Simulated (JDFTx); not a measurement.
# Energy of GeSe along an even scaling of the cell

System: GeSe (Fm-3m, 2 atoms in the cell).
Method: Kohn-Sham DFT of a periodic cell, PBE, PseudoDojo-SR-PBE-0.5-standard, no spin polarisation (JDFTx 1.7.0 (patched build)).

The 7 runs differ only in the geometry, by an even scaling of the cell at fixed fractional positions. The structure derives from a Materials Project entry.

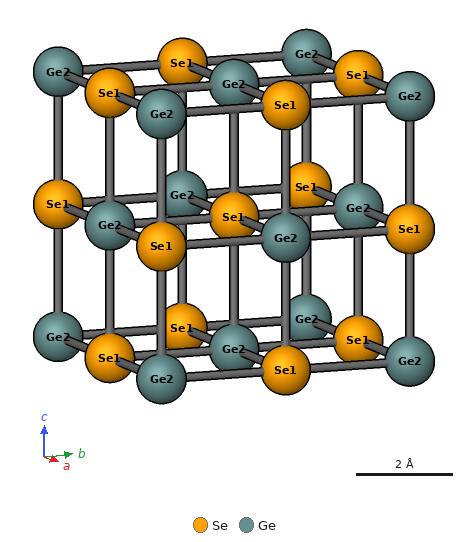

Figure 1. The structure of run 4 (ball-and-stick view of the cell 4 times as large as that of the calculation, set on its symmetry axes, seen slightly off an axis; atoms are numbered from 1 in the order of the input).

## Input of run 4
```
lattice \
    0.0000000000     5.3072082420     5.3072082420 \
    5.3072082420     0.0000000000     5.3072082420 \
    5.3072082420     5.3072082420     0.0000000000
coords-type Lattice
ion Se     0.5000000000     0.5000000000     0.5000000000 1
ion Ge     0.0000000000     0.0000000000     0.0000000000 1

ion-species pseudo/Se.upf
ion-species pseudo/Ge.upf
elec-cutoff 43
elec-ex-corr gga-PBE
kpoint-folding 8 8 8
elec-smearing Fermi 0.0018374661
elec-n-bands 22
electronic-SCF nIterations 100 energyDiffThreshold 1e-08
electronic-minimize nIterations 30 energyDiffThreshold 1e-7
forces-output-coords Cartesian

dump-name run.$VAR
dump End Ecomponents EigStats BandEigs Kpoints Forces Stress
```

Command:
```bash
jdftx -c 1 -i GeSe.in -o GeSe.out
```

Run 2 differs from it as follows:
```diff
-    0.0000000000     5.3072082420     5.3072082420 \
-    5.3072082420     0.0000000000     5.3072082420 \
-    5.3072082420     5.3072082420     0.0000000000
+    0.0000000000     5.2354804191     5.2354804191 \
+    5.2354804191     0.0000000000     5.2354804191 \
+    5.2354804191     5.2354804191     0.0000000000
```

## Results, with one run withheld

| run | volume per atom (Å³) | free energy per atom, from the lowest run given (meV) | pressure (GPa) | gap on the mesh (eV) |
| --- | --- | --- | --- | --- |
| 1 | 20.822 | 32.23 | 5.96 | 0.35 |
| 2 | 21.265 | ? | ? | ? |
| 3 | 21.708 | 8.25 | 2.80 | 0.20 |
| 4 | 22.151 | 2.36 | 1.46 | 0.14 |
| 5 | 22.594 | 0.00 | 0.25 | 0.07 |
| 6 | 23.037 | 0.84 | −0.85 | 0.01 |
| 7 | 23.481 | 4.52 | −1.82 | 0.05 |

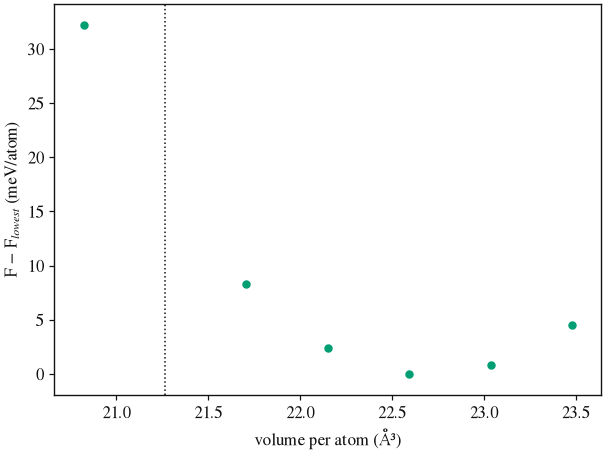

Figure 2. Free energy per atom of the runs given; the dotted line marks run 2.

Fit the runs given and predict run 2.

A cubic polynomial in V^(−2/3) (the Birch–Murnaghan form), fitted to the 6 runs given, misses them by at most 0.01 meV per atom. With x = V^(−2/3) − 0.12633 Å⁻², it reads F = 1.391 + 1859.5 x + 5.9216e+05 x² + 9.1225e+05 x³ (meV per atom). At run 2 it gives 18.06 meV per atom, and the run itself gives 18.07. The slope of the fit gives a pressure −dF/dV of 4.31 GPa there, and the run prints 4.30 GPa. The fit has its minimum at 22.694 Å³ per atom, where V d²F/dV² gives 57.4 GPa: the bulk modulus at this level, since symmetry fixes the shape and the positions. The gap on the mesh lies between 0.01 eV (run 6) and 0.35 eV (run 1); run 2 has 0.28 eV. These are gaps of this functional on this mesh, which can miss the band edges; they aren't the measured gap.

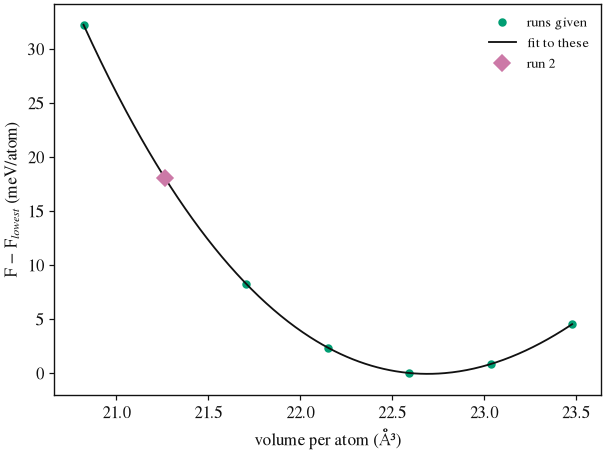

Figure 3. The fit and the withheld run.

## Some lines of the output (run 2)
```
[...]
unit cell volume = 287.012
     Etot =     -191.2965814028848968
        F =     -191.2965947747449036
	HOMO-LUMO gap: +0.010205
	Optical gap  : +0.010205 at state 4 ( [ +0.000000 +0.000000 +0.500000 ] spin 0 )
```

Notes: Points of doubt noted for this run: empty levels loose.

Run times: 7 timed runs behind this (PBE equation of state; inputs of 2 atoms) took 95 to 98 s of wall time each (median 96 s), on one thread of Arm Neoverse V2. The hosts were shared with other jobs, which can slow a run.
